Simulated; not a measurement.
Run report: Te, geometry relaxation (part 1 of 2)

- system: Te (P3₁21, 3 atoms in the cell)
- method: DFT r2SCAN+D3(BJ), scalar-relativistic, plane waves, PAW, no spin polarisation

The structure derives from an entry of the Crystallography Open Database. Figures and captions count atoms from 1; the log counts them from 0 in places.

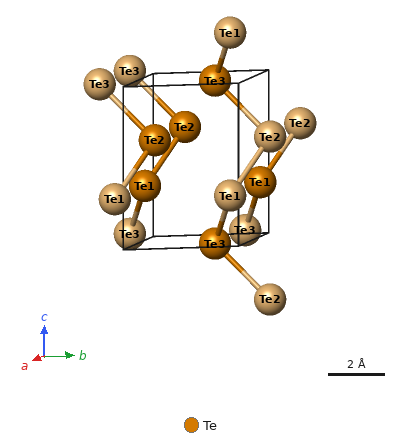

Fig. 1: The input geometry (ball-and-stick view of the cell of the calculation, seen slightly off an axis; neighbours outside the cell are drawn fainter; atoms are numbered from 1 in the order of the input). An atom can appear more than once, as a periodic image. Near neighbours in the periodic cell (some may lie outside the picture): Te has 2 Te at 2.83 Å.

## Results in brief

- outcome: converged
- space group (tolerance 0.01 Å): P3₁21 (152)
- electrons treated: 48
- free energy: −20984.9831 eV
- Fermi energy: 10.034 eV
- gap on the k-point mesh: 0.12 eV
- pressure: 2.74 GPa
- final volume: 93.74 Å³
- largest force (length of the vector) at the end: 0.002 eV/Å
- final cell: a = 4.266 Å, b = 4.266 Å, c = 5.949 Å, α = 90.00°, β = 90.00°, γ = 120.00°
- hardware: 2 threads of Intel Xeon @ 2.50GHz (Skylake/Cascade Lake), 189 GiB of memory available, shared host
- wall time: 2 min (CPU time 3.9 min)
- peak memory: 0.62 GiB

## Remarks

Notes on the run: the dispersion correction has no parameters fitted for this combination and takes those fitted for r2SCAN with other terms.

## Input
```yaml
crystal:
  lattice:
    - [4.2901598069, 0.0, 0.0]
    - [-2.1450799035, 3.715387379, 0.0]
    - [0.0, 0.0, 5.8808509013]
  atoms:
    - { symbol: Te, position: [0.2747245474, 0.0, 0.3333333333] }
    - { symbol: Te, position: [0.0, 0.2747245474, 0.6666666667] }
    - { symbol: Te, position: [0.7252754526, 0.7252754526, 0.0] }
basis:
  ecutwfc: 500
kpoints:
  mp_grid: { grid: [9, 9, 6] }
hamiltonian:
  xc: r2scan
  dispersion: d3bj
scf:
  occupations: { method: gaussian, width: 0.02 }
output:
  forces: true
  stress: true
  eigenvalues: true
  write_density: true
  write_potential: true
  elf: true
  volumetric_format: npy
relax:
  adjacent_minimum: "off"
  f_tol: 0.01
  max_steps: 30
  cell: { stress_tol: 0.1, fix: [volume] }
```

Run as:
```bash
dft run input.yaml --threads 2 --pin off --max-ram 5120MiB --backend cpu --events-out ev --progress --plain --runs-dir out
```

## Log
```
Warning: the engine holds no damping parameters fitted to this dispersion correction and functional, so the run takes those fitted to r2scan beside the three-body term, which d3bj leaves out (hamiltonian.dispersion, under Limitations)
Engine: dft, x86_64-unknown-linux-gnu
Pseudopotentials: kind: paw
Pseudopotential: Te, paw, valence charge 16, recommended cutoff 500 eV (meta_gga), Te.paw
Functional definition: r2SCAN
  parameter k0 = 0.174
  parameter k1 = 0.065
  parameter a1 = 4.9479
  exchange = r2scan_x(k0 = k0, k1 = k1, a1 = a1)
  correlation = r2scan_c
Crystal: 3 atoms, lattice volume = 93.738 Å³
Basis set: ecut = 500 eV, 2379 PW (Γ), exchange–correlation on 128×128×180 points (64 copies of the dense FFT grid, shifted against one another)
Bands: 29, of which v1, the nominal top of the filled ones, is band 24 counted from 1 (23 counted from 0)
Symmetry: 6 space group operations
Space group: P3121 (ITA 152), of the structure as read, at distance tolerance 4.5e-5 Å
k-points: 62 of 486 (time reversal used)
Non-local potential: Te, projectors of the file, l = 0: 2, l = 1: 2, l = 2: 2, l = 3: 2
PAW form: soft (Blöchl's): semilocal exchange-correlation on the pseudo side does not see the compensation charge
PAW frozen core: Te, regenerated for the run's functional (the file was generated under x = pbe(κ = 0.804, μ = 0.2195149727645171), c = pbe(β = 0.06672455060314922))
PAW one-centre angular grid: Te, 590 points (default); XC on 160 Gauss nodes
Initial density: superposition of atomic densities (neutral atoms: chi_scale 0, normalization atom), corrected by the library's trained network
Initial wavefunctions: pseudopotential atomic-orbital guess
Functional: x = r2scan, c = r2scan; τ floored in thin density (d = 2e-4 eV/Å³)
SCF iter   1: F=—  HF=-20984.953328 eV  |F-HF|=—  |Δ(HF+E_count)|=         —  Δρ=3.30e-3  dr2=7.42e-3  dr2_τ=2.79e-3  ethr=1.77e-3  ⟨swp⟩=7.9  Hψ=8660  notcnv=0
preconditioner: auto → Resta (q_TF=auto, 2.440 Å⁻¹)  ε∞=4.0  [insulator: Δε(μ)=0.183 eV  Ē_g=9.397 eV  σ=0.020 eV  W_gap=1.00  n_scr=22 (ndim 8)  ℏωp=16.3 eV  f_vac=0.013  D(μ)=0.00/eV (n_scr^D=0)  ε∞_Penn≈4.0]
SCF iter   2: F=—  HF=-20984.972870 eV  |F-HF|=—  |Δ(HF+E_count)|=   1.95e-2  Δρ=2.12e-3  dr2=2.68e-3  dr2_τ=4.29e-5  ethr=1.55e-5  ⟨swp⟩=2.1  Hψ=3195  notcnv=0  defer=61
SCF iter   3: F=—  HF=-20984.974760 eV  |F-HF|=—  |Δ(HF+E_count)|=   1.89e-3  Δρ=4.22e-4  dr2=1.17e-4  dr2_τ=1.33e-5  ethr=5.59e-6  ⟨swp⟩=2.0  Hψ=3474  notcnv=0  defer=61
SCF iter   4: F=—  HF=-20984.974735 eV  |F-HF|=—  |Δ(HF+E_count)|=   2.44e-5  Δρ=9.51e-5  dr2=6.95e-6  dr2_τ=1.91e-7  ethr=2.44e-7  ⟨swp⟩=2.0  Hψ=3225  notcnv=0  defer=61
SCF iter   5: F=—  HF=-20984.974747 eV  |F-HF|=—  |Δ(HF+E_count)|=   1.19e-5  Δρ=2.80e-5  dr2=6.79e-7  dr2_τ=1.82e-8  ethr=1.45e-8  ⟨swp⟩=2.0  Hψ=2295  notcnv=0  defer=61
SCF iter   6: F=-20984.974748 eV  HF=-20984.974748 eV  |F-HF|=6.10e-9  |Δ(HF+E_count)|=   6.75e-7  Δρ=3.13e-6  dr2=7.01e-9  dr2_τ=3.60e-10  ethr=2.08e-10  ⟨swp⟩=15.0  Hψ=13512  notcnv=0
SCF 1 converged in 6 iterations: F = -20984.974748 eV  dr2 = 7.01e-9
  greatest PAW one-centre occupation: 0.997 electrons in one spin orbital (limit 2), on the Te atom at site 0 (counted from 0), in its partial waves of l = 2
relax step   1: F+E_penalty+E_count = -20984.97474784 eV  Δ(F+E_penalty+E_count) = +0.000e0 eV  max|allowed force component| = 1.608e-1 eV/Å  Δτ_max = 0.0000 Å  P = +3.633 GPa  Ω = 93.738 Å³  fix = [volume]  reactions: volume +3.633 GPa  (6 SCF iters, dr2 threshold 1.00e-7 eV, accepted)
Initial density: handed on by an earlier stage of this run
Initial wavefunctions: those handed on with the density
iter 1 solved again at ethr=1.85e-6 eV; its pass at ethr=3.10e-3 eV (dr2=8.87e-4 eV) is discarded
SCF iter   1: F=—  HF=-20984.967417 eV  |F-HF|=—  |Δ(HF+E_count)|=         —  Δρ=1.21e-3  dr2=9.29e-4  dr2_τ=1.96e-2  ethr=1.85e-6  ⟨swp⟩=2.1  Hψ=11360  notcnv=0
preconditioner: auto → Resta (q_TF=auto, 2.440 Å⁻¹)  ε∞=4.0  [insulator: Δε(μ)=0.152 eV  Ē_g=9.327 eV  σ=0.020 eV  W_gap=1.00  n_scr=22 (ndim 8)  ℏωp=16.3 eV  f_vac=0.013  D(μ)=0.00/eV (n_scr^D=0)  ε∞_Penn≈4.0]
SCF iter   2: F=—  HF=-20984.982872 eV  |F-HF|=—  |Δ(HF+E_count)|=   1.55e-2  Δρ=8.32e-4  dr2=4.14e-4  dr2_τ=6.86e-6  ethr=1.85e-6  ⟨swp⟩=3.1  Hψ=4145  notcnv=0
SCF iter   3: F=—  HF=-20984.983018 eV  |F-HF|=—  |Δ(HF+E_count)|=   1.46e-4  Δρ=2.14e-4  dr2=5.19e-5  dr2_τ=3.33e-6  ethr=8.62e-7  ⟨swp⟩=2.0  Hψ=3062  notcnv=0
SCF iter   4: F=—  HF=-20984.983015 eV  |F-HF|=—  |Δ(HF+E_count)|=   3.53e-6  Δρ=8.62e-5  dr2=8.03e-6  dr2_τ=1.40e-7  ethr=1.08e-7  ⟨swp⟩=2.0  Hψ=3256  notcnv=0
SCF iter   5: F=—  HF=-20984.983018 eV  |F-HF|=—  |Δ(HF+E_count)|=   3.47e-6  Δρ=2.31e-5  dr2=5.09e-7  dr2_τ=1.19e-8  ethr=1.67e-8  ⟨swp⟩=3.0  Hψ=3311  notcnv=0
SCF iter   6: F=-20984.983019 eV  HF=-20984.983019 eV  |F-HF|=1.33e-8  |Δ(HF+E_count)|=   4.30e-7  Δρ=3.90e-6  dr2=1.03e-8  dr2_τ=2.19e-10  ethr=6.25e-10  ⟨swp⟩=11.9  Hψ=12913  notcnv=0
SCF 2 converged in 6 iterations: F = -20984.983019 eV  dr2 = 1.03e-8
relax step   2: F+E_penalty+E_count = -20984.98301885 eV  Δ(F+E_penalty+E_count) = -8.271e-3 eV  max|allowed force component| = 1.463e-2 eV/Å  Δτ_max = 0.0268 Å  P = +2.722 GPa  Ω = 93.738 Å³  fix = [volume]  reactions: volume +2.722 GPa  (6 SCF iters, dr2 threshold 3.00e-7 eV, accepted)
iter 1 solved again at ethr=1.73e-8 eV; its pass at ethr=3.10e-3 eV (dr2=8.32e-6 eV) is discarded
SCF iter   1: F=—  HF=-20984.982946 eV  |F-HF|=—  |Δ(HF+E_count)|=         —  Δρ=1.41e-4  dr2=1.32e-5  dr2_τ=2.00e-4  ethr=1.73e-8  ⟨swp⟩=3.0  Hψ=10823  notcnv=0
preconditioner: auto → Resta (q_TF=auto, 2.440 Å⁻¹)  ε∞=4.0  [insulator: Δε(μ)=0.122 eV  Ē_g=9.331 eV  σ=0.020 eV  W_gap=1.00  n_scr=22 (ndim 8)  ℏωp=16.3 eV  f_vac=0.013  D(μ)=0.00/eV (n_scr^D=0)  ε∞_Penn≈4.0]
SCF iter   2: F=—  HF=-20984.983118 eV  |F-HF|=—  |Δ(HF+E_count)|=   1.72e-4  Δρ=8.20e-5  dr2=4.49e-6  dr2_τ=5.84e-8  ethr=1.73e-8  ⟨swp⟩=2.7  Hψ=3660  notcnv=0
SCF iter   3: F=—  HF=-20984.983119 eV  |F-HF|=—  |Δ(HF+E_count)|=   1.39e-6  Δρ=2.33e-5  dr2=4.42e-7  dr2_τ=2.21e-8  ethr=9.36e-9  ⟨swp⟩=3.0  Hψ=3286  notcnv=0
SCF iter   4: F=—  HF=-20984.983120 eV  |F-HF|=—  |Δ(HF+E_count)|=   6.51e-8  Δρ=7.59e-6  dr2=5.96e-8  dr2_τ=6.00e-10  ethr=9.21e-10  ⟨swp⟩=3.0  Hψ=3341  notcnv=0
SCF iter   5: F=-20984.983120 eV  HF=-20984.983120 eV  |F-HF|=2.06e-9  |Δ(HF+E_count)|=   3.50e-8  Δρ=2.90e-6  dr2=8.57e-9  dr2_τ=1.25e-10  ethr=2.79e-11  ⟨swp⟩=9.0  Hψ=10556  notcnv=0
SCF 3 converged in 5 iterations: F = -20984.983120 eV  dr2 = 8.57e-9
relax step   3: F+E_penalty+E_count = -20984.98311955 eV  Δ(F+E_penalty+E_count) = -1.007e-4 eV  max|allowed force component| = 1.704e-3 eV/Å  Δτ_max = 0.0027 Å  P = +2.743 GPa  Ω = 93.738 Å³  energy of the carried Pulay correction = -7.502e-18 eV  fix = [volume]  reactions: volume +2.743 GPa  (5 SCF iters, dr2 threshold 1.34e-8 eV, accepted)
Initial wavefunctions: pseudopotential atomic-orbital guess (no wavefunctions were taken with the density)
iter 1 solved again at ethr=2.48e-7 eV; its pass at ethr=3.10e-3 eV (dr2=1.19e-4 eV) is discarded
SCF iter   1: F=—  HF=-20984.983119 eV  |F-HF|=—  |Δ(HF+E_count)|=         —  Δρ=9.28e-6  dr2=1.51e-8  dr2_τ=5.84e-8  ethr=2.48e-7  ⟨swp⟩=3.1  Hψ=13046  notcnv=0
eigensolver tolerance schedule: the retry pair's looser diagonalisation over-reported the residual by 7905.12 of it (diagonalisation noise at 1.73 of the residual, at the tolerance the schedule requests for it); recorded, not acted on — ethr = c·dr2/N_el stays at c = 1.0e-1
preconditioner: auto → Resta (q_TF=auto, 2.440 Å⁻¹)  ε∞=4.0  [insulator: Δε(μ)=0.123 eV  Ē_g=9.331 eV  σ=0.020 eV  W_gap=1.00  n_scr=22 (ndim 8)  ℏωp=16.3 eV  f_vac=0.013  D(μ)=0.00/eV (n_scr^D=0)  ε∞_Penn≈4.0]
SCF iter   2: F=—  HF=-20984.983124 eV  |F-HF|=—  |Δ(HF+E_count)|=   4.77e-6  Δρ=4.88e-6  dr2=4.74e-9  dr2_τ=1.45e-9  ethr=3.14e-11  ⟨swp⟩=3.2  Hψ=3823  notcnv=0
SCF iter   3: F=—  HF=-20984.983124 eV  |F-HF|=—  |Δ(HF+E_count)|=   3.94e-8  Δρ=6.49e-7  dr2=2.48e-10  dr2_τ=4.89e-11  ethr=9.87e-12  ⟨swp⟩=3.0  Hψ=3286  notcnv=0
SCF iter   4: F=-20984.983124 eV  HF=-20984.983124 eV  |F-HF|=5.82e-11  |Δ(HF+E_count)|=  2.11e-10  Δρ=2.72e-7  dr2=5.23e-11  dr2_τ=4.36e-12  ethr=1.00e-12  ⟨swp⟩=7.6  Hψ=9207  notcnv=0
SCF 4 converged in 4 iterations: F = -20984.983124 eV  dr2 = 5.23e-11
  greatest PAW one-centre occupation: 0.997 electrons in one spin orbital (limit 2), on the Te atom at site 2 (counted from 0), in its partial waves of l = 2
relax step   4: F+E_penalty+E_count = -20984.98312430 eV  Δ(F+E_penalty+E_count) = -4.744e-6 eV  max|allowed force component| = 1.725e-3 eV/Å  Δτ_max = 0.0000 Å  P = +2.743 GPa  Ω = 93.738 Å³  fix = [volume]  reactions: volume +2.743 GPa  stress off target by 2.26e-4 GPa on what of the cell is left free  SCF on the basis re-selected at this cell (its energy is not comparable with the rows above)  (4 SCF iters)
```

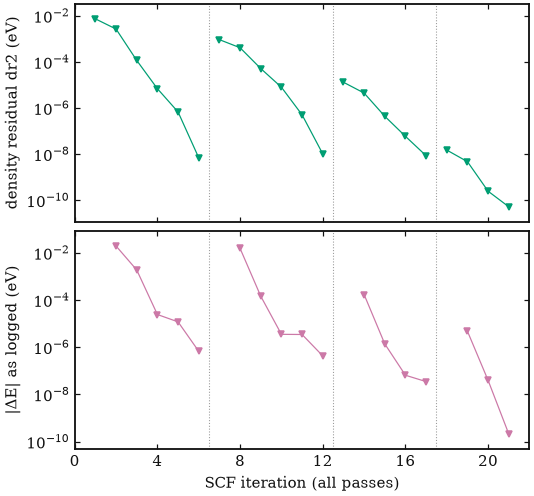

Fig. 2: Convergence of the self-consistent field: density residual dr2 and size of the energy change against the SCF iteration. The dotted lines part the SCF passes of the relaxation: geometry steps, rejected trials and re-solves on a re-selected basis. The passes take 6, 6, 5 and 4 iterations.

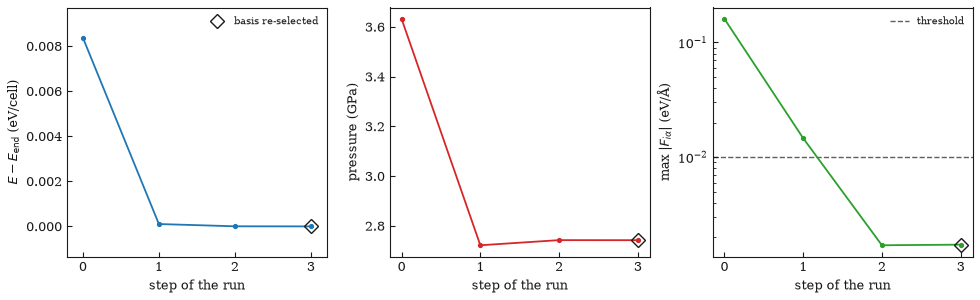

Fig. 3: Progress of the relaxation, step by step (the first geometry is step 0 here and step 1 in the log).
